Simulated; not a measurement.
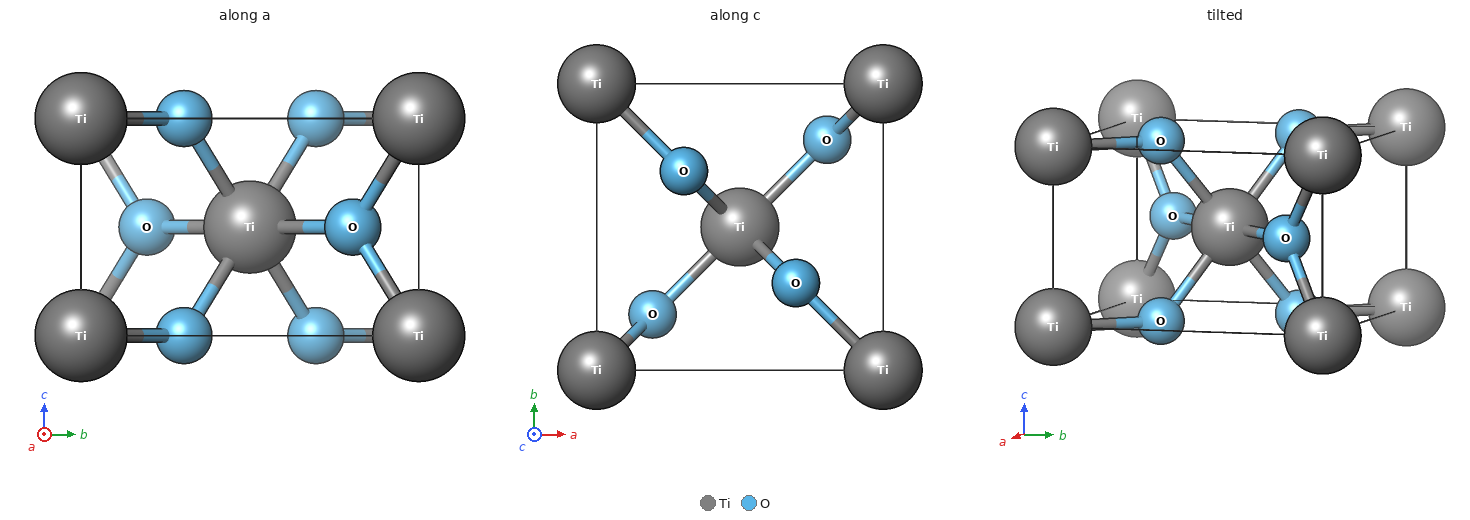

Crystal structure, ball-and-stick style, seen along the a axis, along the c axis and slightly off an axis. Thin lines show the conventional unit cell, with boundary atoms drawn in all their periodic places.

**What ratio of elements does the structure have?**

TiO$_{2}$. The cell holds 2 Ti, 4 O, counting shared atoms by their share.

**Which of the Bravais lattices applies?**

Primitive tetragonal.

**Structure type?**

Rutile.

**To which atoms is each Ti bonded?**

Six O in a distorted octahedral arrangement. Some metal-metal contacts may not be counted.

**Describe the environment of the O atoms.**

Each O has three Ti.

**What is the dimensionality of the bonded network?**

The bonds build a three-dimensional framework.

Origin of the cell: a structure listed in the Materials Project. The geometry was optimised with DFT r2SCAN, scalar-relativistic, plane waves, PAW.

Timing: a run of the r2SCAN cell relaxation behind this (6 atoms in its input) took 79 s on one thread of Arm Neoverse V1, with a peak memory of 0.55 GiB. The host was shared, so the time is rough. The program was a development build.
